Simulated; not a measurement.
## Run report: CsEuCl₃, single-point calculation (part 1 of 2)

- system: CsEuCl₃ (P4mm, 20 atoms in the cell)
- method: DFT PBEsol, scalar-relativistic, plane waves, PAW, spin-polarised

The structure derives from an entry of the Crystallography Open Database. It belongs to a series of runs on one base structure; here: the perfect crystal in a cell of 20 atoms. Figures and captions count atoms from 1; the log counts them from 0 in places.

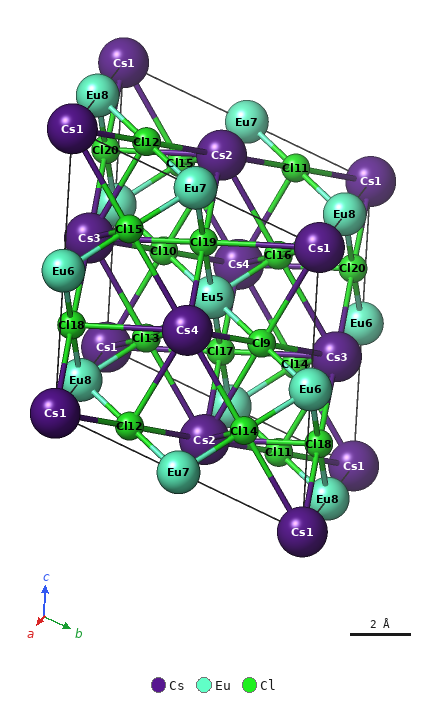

**Figure 1.** The structure (ball-and-stick view of the cell of the calculation, seen slightly off an axis; atoms are numbered from 1 in the order of the input). An atom can appear more than once, as a periodic image.

Summary:

```csv
quantity,value
outcome,converged
space group (tolerance 0.01 Å),P4mm (99)
electrons treated,188
free energy,−69775.2115 eV
Fermi energy,7.245 eV
gap on the k-point mesh,0.89 eV
net moment of the cell,28.00 μB
integrated absolute moment,28.31 μB
pressure,−0.01 GPa
largest force (length of the vector),0.004 eV/Å
hardware,"8 threads of Intel Xeon (Granite Rapids), 64 GiB of memory available, shared host"
wall time,13 s (CPU time 97 s)
peak memory,2.8 GiB
```

Notes:

The electronic state found may not be the lowest one. Semilocal DFT without U tends to delocalise the f electrons of such compounds and to underestimate the gap.

Input file:
```yaml
crystal:
  lattice:
    - [-5.550933265, 5.550933265, 5.5417578762]
    - [5.550933265, -5.550933265, 5.5417578762]
    - [5.550933265, 5.550933265, -5.5417578762]
  atoms:
    - { symbol: Cs, position: [0.0006654567, 0.0006654567, 0.0] }
    - { symbol: Cs, position: [0.5006654567, 0.5006654567, 0.0] }
    - { symbol: Cs, position: [0.5006654567, 0.0006654567, 0.5] }
    - { symbol: Cs, position: [0.0006654567, 0.5006654567, 0.5] }
    - { symbol: Eu, position: [0.4990717809, 0.4990717809, 0.5], spin: 7.46 }
    - { symbol: Eu, position: [0.9990717809, 0.9990717809, 0.5], spin: 7.46 }
    - { symbol: Eu, position: [0.9990717809, 0.4990717809, 0.0], spin: 7.46 }
    - { symbol: Eu, position: [0.4990717809, 0.9990717809, 0.0], spin: 7.46 }
    - { symbol: Cl, position: [0.7488486752, 0.7488486752, 0.5] }
    - { symbol: Cl, position: [0.2488486752, 0.2488486752, 0.5] }
    - { symbol: Cl, position: [0.2488486752, 0.7488486752, 0.0] }
    - { symbol: Cl, position: [0.7488486752, 0.2488486752, 0.0] }
    - { symbol: Cl, position: [0.4972070436, 0.2472070436, 0.25] }
    - { symbol: Cl, position: [0.9972070436, 0.7472070436, 0.25] }
    - { symbol: Cl, position: [0.9972070436, 0.2472070436, 0.75] }
    - { symbol: Cl, position: [0.4972070436, 0.7472070436, 0.75] }
    - { symbol: Cl, position: [0.2472070436, 0.4972070436, 0.25] }
    - { symbol: Cl, position: [0.7472070436, 0.9972070436, 0.25] }
    - { symbol: Cl, position: [0.7472070436, 0.4972070436, 0.75] }
    - { symbol: Cl, position: [0.2472070436, 0.9972070436, 0.75] }
basis:
  ecutwfc: 420
  xc_grid: 2
kpoints:
  mp_grid: { grid: [2, 2, 2], shift: [0.5, 0.5, 0.5] }
hamiltonian:
  xc: pbesol
scf:
  occupations: { method: gaussian, width: 0.02 }
  lower_state_search: "off"
output:
  forces: true
  stress: true
  eigenvalues: true
  populations: true
  hubbard: { sites: [{ species: Eu, l: f }] }
  write_density: true
  write_potential: true
  elf: true
  volumetric_format: npy
magnetization:
  spin_polarized: true
```

Launched with:
```bash
dft run input.yaml --threads 8 --pin off --max-ram 14336MiB --backend cpu --events-out ev --progress --plain --runs-dir out
```

The program's output:
```
Eu: projections on atomic orbitals take those of the free atom [Kr 4d10] 4f7 5s2 5p6 5d0 6s2, of charge +0.00 (hamiltonian.pseudopotentials.projection_atoms); the dataset's partial waves leave at most 1.0e-3 of an orbital's norm unspanned inside its sphere
Engine: dft, x86_64-unknown-linux-gnu
Pseudopotentials: kind: paw
Pseudopotential: Cs, paw, valence charge 9, recommended cutoff 420 eV (normal), Cs.paw
Pseudopotential: Eu, paw, valence charge 17, recommended cutoff 420 eV (normal), Eu.paw
Pseudopotential: Cl, paw, valence charge 7, recommended cutoff 420 eV (normal), Cl.paw
Functional definition: PBEsol
  exchange = pbesol_x
  correlation = pbesol_c
Crystal: 20 atoms, lattice volume = 683.030 Å³
Basis set: ecut = 420 eV, 13379 PW (Γ), exchange–correlation on 144×144×144 points (8 copies of the dense FFT grid, shifted against one another)
Bands: 131, of which v1, the nominal top of the filled ones, is band 94 counted from 1 (93 counted from 0)
Symmetry: 32 space group operations
Space group: P4mm (ITA 99), of the structure as read, at distance tolerance 8.8e-5 Å
Magnetic group: BNS 99.163 (UNI 823), of the structure as read, at distance tolerance 8.8e-5 Å
k-points: 3 of 8 (time reversal used)
Non-local potential: Cs, projectors of the file, l = 0: 3, l = 1: 2, l = 2: 2, l = 3: 2
Non-local potential: Eu, projectors of the file, l = 0: 3, l = 1: 2, l = 2: 2, l = 3: 3
Non-local potential: Cl, projectors of the file, l = 0: 2, l = 1: 2, l = 2: 2
PAW form: soft (Blöchl's): semilocal exchange-correlation on the pseudo side does not see the compensation charge
PAW frozen core: Cs, regenerated for the run's functional, and the local potential with it (the file was generated under x = pbe(κ = 0.804, μ = 0.2195149727645171), c = pbe(β = 0.06672455060314922))
PAW frozen core: Eu, regenerated for the run's functional, and the local potential with it (the file was generated under x = pbe(κ = 0.804, μ = 0.2195149727645171), c = pbe(β = 0.06672455060314922))
PAW frozen core: Cl, regenerated for the run's functional, and the local potential with it (the file was generated under x = pbe(κ = 0.804, μ = 0.2195149727645171), c = pbe(β = 0.06672455060314922))
PAW one-centre angular grid: Cs, 194 points (default); XC on 64 Gauss nodes
PAW one-centre angular grid: Eu, 590 points (default); XC on 64 Gauss nodes
PAW one-centre angular grid: Cl, 110 points (default); XC on 64 Gauss nodes
Initial density: superposition of atomic densities (chi_scale 0.1, normalization cell, long waves kept (reshape's long-wave potential 0.01 eV rms))
Starting moments: Σ|m| = 29.84 μB on 4 of 20 sites
Initial wavefunctions: pseudopotential atomic-orbital guess
Functional: x = pbesol(κ = 0.804, μ = 0.12345679012345678), c = pbesol(β = 0.046)
SCF iter   1: F=—  HF=-69773.072030 eV  |F-HF|=—  |Δ(HF+E_count)|=         —  Δρ=1.55e-1 (↑1.55e-1 ↓1.11e-1)  dr2=2.36e1  dr2_m=1.09e2  M=28.000 μB ∫|m|=29.228 μB  β_m=1.00  ethr=3.10e-3  ⟨swp⟩=9.2  Hψ=3890  notcnv=0  defer=8
preconditioner: auto → Resta (q_TF=auto, 2.200 Å⁻¹)  ε∞=4.5  [insulator: Δε(μ)=2.877 eV  Ē_g=9.669 eV  σ=0.020 eV  W_gap=1.00  n_scr=134 (ndim 8)  ℏωp=18.0 eV  f_vac=0.006  D(μ)=0.00/eV (n_scr^D=0)  ε∞_Penn≈4.5]
spin=Collinear: Resta preconditioning applied to the charge; magnetization (m = ρ↑ − ρ↓) channel mixes plain (no charge-response kernel on spin).
SCF iter   2: F=—  HF=-69749.152099 eV  |F-HF|=—  |Δ(HF+E_count)|=    2.39e1  Δρ=2.84e-2 (↑2.84e-2 ↓1.36e-2)  dr2=6.55e0  dr2_m=2.17e0  M=28.000 μB ∫|m|=28.576 μB  β_m=1.00  ethr=3.10e-3  ⟨swp⟩=6.2  Hψ=2178  notcnv=0  defer=96
SCF iter   3: F=—  HF=-69751.771017 eV  |F-HF|=—  |Δ(HF+E_count)|=    2.62e0  Δρ=5.39e-3 (↑5.39e-3 ↓4.35e-3)  dr2=1.43e0  dr2_m=1.31e-2  M=28.000 μB ∫|m|=28.376 μB  β_m=1.00  ethr=3.10e-3  ⟨swp⟩=6.2  Hψ=2149  notcnv=0  defer=90
SCF iter   4: F=—  HF=-69765.219736 eV  |F-HF|=—  |Δ(HF+E_count)|=    1.34e1  Δρ=4.87e-3 (↑4.87e-3 ↓3.59e-3)  dr2=4.08e-1  dr2_m=1.13e-2  M=28.000 μB ∫|m|=28.364 μB  β_m=1.00  ethr=7.63e-4  ⟨swp⟩=5.3  Hψ=1833  notcnv=0  defer=96
SCF iter   5: F=—  HF=-69770.711309 eV  |F-HF|=—  |Δ(HF+E_count)|=    5.49e0  Δρ=5.34e-3 (↑5.34e-3 ↓2.17e-3)  dr2=2.03e-1  dr2_m=6.08e-2  M=28.000 μB ∫|m|=28.293 μB  β_m=0.30  ethr=2.17e-4  ⟨swp⟩=5.7  Hψ=1882  notcnv=0  defer=95
SCF iter   6: F=—  HF=-69773.058213 eV  |F-HF|=—  |Δ(HF+E_count)|=    2.35e0  Δρ=2.03e-3 (↑1.10e-3 ↓2.03e-3)  dr2=1.55e-2  dr2_m=1.27e-2  M=28.000 μB ∫|m|=28.313 μB  β_m=1.00  ethr=1.08e-4  ⟨swp⟩=5.7  Hψ=1810  notcnv=0  defer=94
SCF iter   7: F=—  HF=-69774.276876 eV  |F-HF|=—  |Δ(HF+E_count)|=    1.22e0  Δρ=2.10e-3 (↑2.10e-3 ↓5.89e-4)  dr2=1.82e-2  dr2_m=1.04e-2  M=28.000 μB ∫|m|=28.311 μB  β_m=0.30  ethr=8.26e-6  ⟨swp⟩=5.7  Hψ=1732  notcnv=0  defer=94
SCF iter   8: F=—  HF=-69774.756361 eV  |F-HF|=—  |Δ(HF+E_count)|=   4.79e-1  Δρ=7.87e-4 (↑3.73e-4 ↓7.87e-4)  dr2=3.29e-3  dr2_m=1.33e-3  M=28.000 μB ∫|m|=28.316 μB  β_m=1.00  ethr=8.26e-6  ⟨swp⟩=4.8  Hψ=1679  notcnv=0  defer=94
SCF iter   9: F=—  HF=-69775.002942 eV  |F-HF|=—  |Δ(HF+E_count)|=   2.47e-1  Δρ=2.90e-4 (↑1.75e-4 ↓2.90e-4)  dr2=2.75e-4  dr2_m=2.51e-4  M=28.000 μB ∫|m|=28.313 μB  β_m=1.00  ethr=1.75e-6  ⟨swp⟩=3.8  Hψ=1632  notcnv=0  defer=94
SCF iter  10: F=—  HF=-69775.109276 eV  |F-HF|=—  |Δ(HF+E_count)|=   1.06e-1  Δρ=5.33e-4 (↑5.33e-4 ↓9.11e-5)  dr2=1.12e-3  dr2_m=6.01e-4  M=28.000 μB ∫|m|=28.311 μB  β_m=0.30  ethr=1.46e-7  ⟨swp⟩=4.5  Hψ=2052  notcnv=0  defer=94
SCF iter  11: F=—  HF=-69775.159568 eV  |F-HF|=—  |Δ(HF+E_count)|=   5.03e-2  Δρ=1.59e-4 (↑1.47e-4 ↓1.59e-4)  dr2=5.72e-6  dr2_m=1.45e-4  M=28.000 μB ∫|m|=28.312 μB  β_m=0.30  ethr=1.46e-7  ⟨swp⟩=3.2  Hψ=1592  notcnv=0  defer=94
Mixer restart at iter 11: flushing history
spin-set hold released at iteration 11 (settled: charge residual and site-moment steps within their bounds): the magnetisation degrees of freedom join the quasi-Newton model from the next iteration; the mixer history was flushed
SCF iter  12: F=—  HF=-69775.185550 eV  |F-HF|=—  |Δ(HF+E_count)|=   2.60e-2  Δρ=1.74e-4 (↑1.42e-4 ↓1.74e-4)  dr2=1.37e-5  dr2_m=1.54e-4  M=28.000 μB ∫|m|=28.311 μB  β_m=0.65  ethr=3.04e-9  ⟨swp⟩=3.0  Hψ=2042  notcnv=0  defer=94
SCF iter  13: F=—  HF=-69775.211551 eV  |F-HF|=—  |Δ(HF+E_count)|=   2.60e-2  Δρ=2.58e-4 (↑2.58e-4 ↓6.81e-5)  dr2=2.13e-4  dr2_m=1.65e-4  M=28.000 μB ∫|m|=28.308 μB  β_m=0.65  ethr=3.04e-9  ⟨swp⟩=4.3  Hψ=2196  notcnv=0  defer=94
SCF iter  14: F=—  HF=-69775.211505 eV  |F-HF|=—  |Δ(HF+E_count)|=   4.67e-5  Δρ=5.22e-5 (↑3.39e-5 ↓5.22e-5)  dr2=3.12e-5  dr2_m=3.42e-6  M=28.000 μB ∫|m|=28.310 μB  β_m=0.63  ethr=3.04e-9  ⟨swp⟩=3.7  Hψ=1945  notcnv=0  defer=94
SCF iter  15: F=—  HF=-69775.211502 eV  |F-HF|=—  |Δ(HF+E_count)|=   2.83e-6  Δρ=2.00e-5 (↑1.44e-5 ↓2.00e-5)  dr2=1.77e-7  dr2_m=1.85e-6  M=28.000 μB ∫|m|=28.309 μB  β_m=0.82  ethr=3.04e-9  ⟨swp⟩=2.5  Hψ=1438  notcnv=0  defer=94
SCF iter  16: F=—  HF=-69775.211524 eV  |F-HF|=—  |Δ(HF+E_count)|=   2.18e-5  Δρ=6.34e-6 (↑4.35e-6 ↓6.34e-6)  dr2=2.58e-8  dr2_m=1.78e-7  M=28.000 μB ∫|m|=28.309 μB  β_m=0.91  ethr=5.32e-11  ⟨swp⟩=27.0  Hψ=8273  notcnv=0
SCF iter  17: F=-69775.211524 eV  HF=-69775.211524 eV  |F-HF|=4.47e-9  |Δ(HF+E_count)|=   2.40e-7  Δρ=9.73e-7 (↑8.88e-7 ↓9.73e-7)  dr2=9.76e-10  dr2_m=5.31e-9  M=28.000 μB ∫|m|=28.309 μB  ethr=1.37e-11  ⟨swp⟩=9.7  Hψ=5092  notcnv=0
SCF 1 converged in 17 iterations: F = -69775.211524 eV  dr2 = 9.76e-10
  greatest PAW one-centre occupation: 1.000 electrons in one spin orbital (limit 2), on the Eu atom at site 7 (counted from 0), in its partial waves of l = 0
```

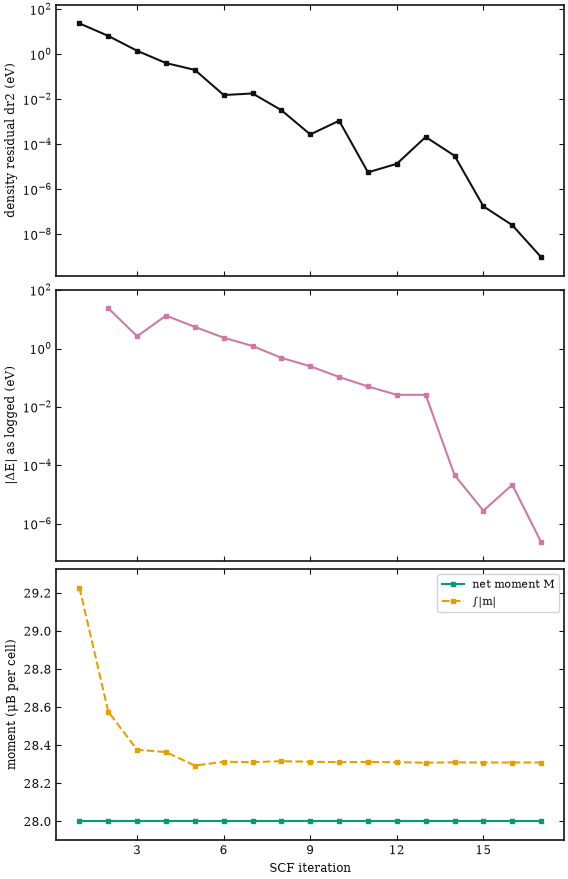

**Figure 2.** Convergence of the self-consistent field: density residual dr2, size of the energy change and magnetic moment against the SCF iteration. The residual falls unevenly and jumps up by a factor of two or more 3 times on the way down. The net moment stays at 28.0 μB per cell.

```
SCF converged after 17 iterations
Magnetization: 28.0000 μB (108.0000 up, 80.0000 down)
Absolute magnetization: 28.3095 μB (∫|ρ↑−ρ↓|, with the PAW one-centre terms)
Spin contamination: 0.0257 ħ² per cell (⟨S²⟩ above its minimum at these occupations)
Per-site moments (μB) at R_I (Å): [(0.003424239554707389, 1.606634875304018), (0.0034242395547076504, 1.606634875304018), (0.003424239554708509, 1.6066348753040176), (0.003424239554708514, 1.6066348753040176), (6.779520599993062, 1.1419675338058348), (6.7795205999930594, 1.1419675338058353), (6.7795205999930594, 1.1419675338058353), (6.7795205999930594, 1.1419675338058353), (-0.009433564591400809, 1.1419675338058348), (-0.009433564591400847, 1.1419675338058353), (-0.009433564591401053, 1.1419675338058353), (-0.00943356459140095, 1.1419675338058353), (-0.009361571846428446, 1.1449117284939372), (-0.009361571846428466, 1.1449117284939372), (-0.00936157184642808, 1.1449117284939376), (-0.00936157184642803, 1.1449117284939376), (-0.009361571846428402, 1.1449117284939372), (-0.00936157184642834, 1.1449117284939372), (-0.00936157184642771, 1.1449117284939376), (-0.009361571846427679, 1.1449117284939376)]
Free energy (F): -69775.211524 eV
Harris-Foulkes:  -69775.211524 eV  (|F-HF|=4.47e-9)
Internal energy: -69775.211524 eV  (E = F + TS)
E sigma→0 (E₀):  -69775.211524 eV
Fermi energy:    7.244944 eV
--- Per-component energies (eV) ---
  E_band       = -736.750365
  E_kinetic    = 3911.976645
  E_local      = -15388.101557  (includes V_loc(G=0)·N_el)
  E_nonlocal   = 2399.020109
  E_hartree    = 6042.274616
  E_xc         = -2668.875647
  E_vxc        = -2773.904935  (∫ρ·V_xc dr)
  E_paw        = -52799.394739  (= ΣΔE_a)
  E_vpaw       = -970.292141  (= ΣTr[D̂ρ^β])
  E_aug_tail   = 0.001108  (compensation charges beyond the density's cutoff)
  E_ewald      = -11275.977209
  E_core_change = 3.865150  (= ΣΔE_core)
  E_smearing   = -0.000000  (= −TS)
  E_closure    = -0.000000  (closes the sum)
  Σ components = -69775.211524   (vs F -69775.211524, Δ=0.00e0)
--- Forces (eV/Å), atoms counted from 1 ---
  atom   1  Cs    -0.00000000     0.00000000     0.00319259
  atom   2  Cs    -0.00000000     0.00000000     0.00319259
  atom   3  Cs    -0.00000000     0.00000000     0.00319259
  atom   4  Cs    -0.00000000     0.00000000     0.00319259
  atom   5  Eu    -0.00000000     0.00000000    -0.00367376
  atom   6  Eu    -0.00000000     0.00000000    -0.00367376
  atom   7  Eu    -0.00000000     0.00000000    -0.00367376
  atom   8  Eu    -0.00000000     0.00000000    -0.00367376
  atom   9  Cl    -0.00000000     0.00000000    -0.00381883
  atom  10  Cl    -0.00000000     0.00000000    -0.00381883
  atom  11  Cl    -0.00000000    -0.00000000    -0.00381883
  atom  12  Cl    -0.00000000     0.00000000    -0.00381883
  atom  13  Cl    -0.00000000     0.00000000     0.00215100
  atom  14  Cl     0.00000000     0.00000000     0.00215100
  atom  15  Cl     0.00000000     0.00000000     0.00215100
  atom  16  Cl     0.00000000    -0.00000000     0.00215100
  atom  17  Cl    -0.00000000    -0.00000000     0.00215100
  atom  18  Cl    -0.00000000     0.00000000     0.00215100
  atom  19  Cl    -0.00000000     0.00000000     0.00215100
  atom  20  Cl    -0.00000000     0.00000000     0.00215100
  max |Σ_I F_I| component: 7.97e-6 eV/Å
--- Stress (GPa, compression-positive) ---
       -0.037356      -0.000000      -0.000000
       -0.000000      -0.037356       0.000000
       -0.000000       0.000000       0.054782
  P = ⅓ Tr σ = -0.0066 GPa (-0.066 kbar)
--- Band table (eV; the first three rows and the last of 6) ---
```
